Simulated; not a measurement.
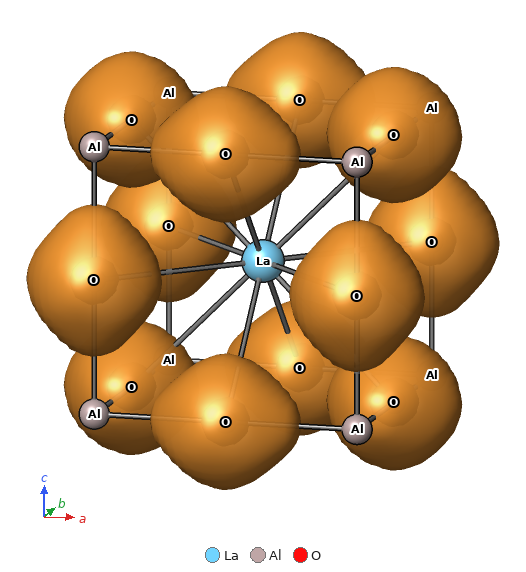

Figure 1: LaAlO₃. Isosurface of the electron localisation function at 0.65 (orange), seen slightly off an axis. Only the valence region is drawn (cores and ρ < 0.01 e/Å³ removed). Sticks mark near contacts.

Space group Pm-3m.

Level of theory: DFT, r2SCAN, PAW with the program's default frozen-core files, scalar-relativistic.

In a PAW calculation such maps are meaningful between the atoms, not at the nuclei.

The calculation's input:

```
crystal:
  lattice:
    - [3.7903189599, 0.0, 0.0]
    - [0.0, 3.7903189599, 0.0]
    - [0.0, 0.0, 3.7903189599]
  atoms:
    - { symbol: La, position: [0.5, 0.5, 0.5] }
    - { symbol: Al, position: [0.0, 0.0, 0.0] }
    - { symbol: O, position: [0.5, 0.0, 0.0] }
    - { symbol: O, position: [0.0, 0.5, 0.0] }
    - { symbol: O, position: [0.0, 0.0, 0.5] }
kpoints:
  mp_grid: { grid: [7, 7, 7] }
scf:
  occupations: { method: fermi_dirac, width: 0.02 }
hamiltonian:
  xc: r2scan
  pseudopotentials: { kind: paw }
output:
  forces: true
  stress: true
  eigenvalues: true
  efg: { contact_densities: true }
  write_density: true
  write_potential: true
  elf: true
  volumetric_format: npy
```

Command:

```sh
dft run input.yaml --threads 2 --pin off --max-ram 6144MiB --backend cpu --events-out ev --progress --plain --runs-dir out
```

Below, planes, directions and counts refer to the conventional cell (a = 3.79 Å, b = 3.79 Å, c = 3.79 Å, α = 90.00°, β = 90.00°, γ = 90.00°).

Where are the electrons localised?

The ELF exceeds this value in three regions on O in which the atom's valence shell and bonds are merged, counted in one cell of 5 atoms. Any copies at cell faces, edges or corners count once. Profiles from the grid: Al–O (1.90 Å): the ELF peaks at about 0.85 in the valence shell of O, 0.6 Å from its nucleus, and is about 0.80 at the midpoint. La–O (2.68 Å): the ELF is about 0.15 at the midpoint (an ionic contact with no shared pair).

Does the calculation make it a metal, or give it a gap?

It is gapped, with a Kohn–Sham gap of 4.1 eV on the k-point mesh (the band edges may lie off the mesh, which would make the gap smaller).

The run behind this (5 atoms in its input) took 5 s on 2 threads of Arm Neoverse V1, with a peak memory of 0.49 GiB. The host was shared with other jobs. The program was a development build.
